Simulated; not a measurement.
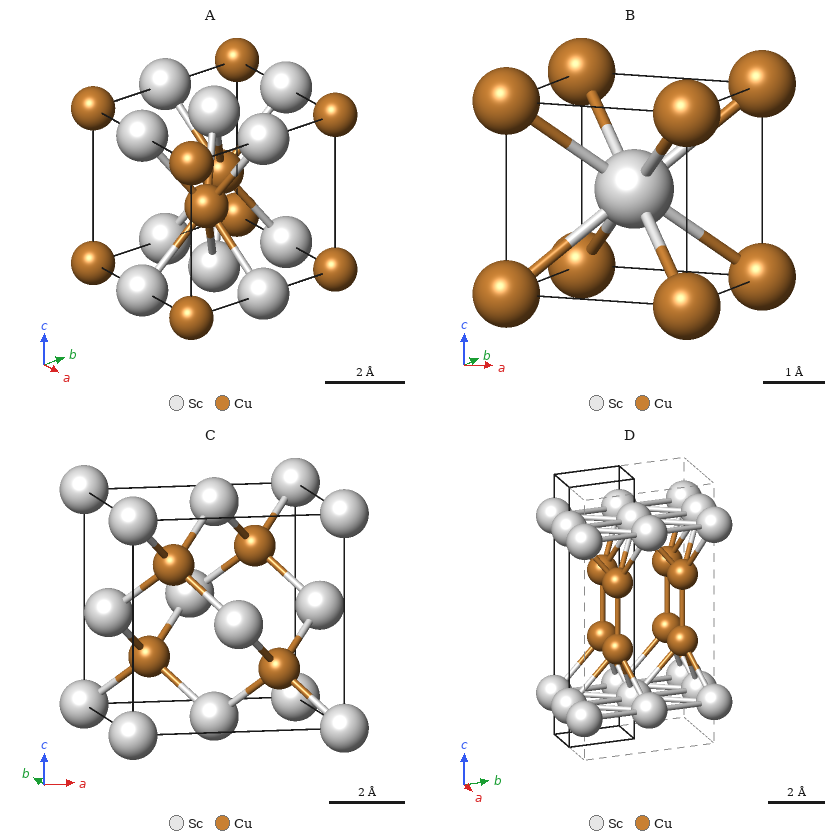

Four structures of ScCu, each relaxed to rest (conventional cells in solid outline, small ones repeated, each panel with its own scale). Method: DFT PBE, scalar-relativistic, plane waves, PAW, without spin polarisation.

> Name the structure in each panel.

A: 6 atoms a cell on a primitive hexagonal lattice, P6/mmm; B: caesium chloride (CsCl, B2) type, Pm-3m; C: zinc blende (sphalerite type), F-43m; D: 4 atoms a cell on a primitive hexagonal lattice, P-6m2.

> Rank them by energy, lowest first.

B, then D (+604 meV/atom), A (+656 meV/atom) and C (+898 meV/atom), energies at zero smearing.

> Collect the results in a table.

| panel | structure | E − E(lowest) (meV/atom) | volume (Å³/atom) | gap (eV) |
| --- | --- | --- | --- | --- |
| B | Pm-3m | 0 | 17.3 | metal |
| D | P-6m2 | 604 | 19.6 | metal |
| A | P6/mmm | 656 | 22.5 | metal |
| C | F-43m | 898 | 25.1 | metal |

Some of these may be structure types tried for this composition rather than known phases, and the most stable form need not be among them. Gaps are taken on the k-mesh or band path of each run.

Time and hardware: 4 timed runs behind this (PBE cell relaxation; inputs of 2 to 6 atoms) needed 19 s to 2.5 min of wall time each, on one thread of AMD EPYC 7R43 (Zen 3) or Arm Neoverse V1 (where recorded). Some hosts were shared, so the times are rough. The program was a development build.
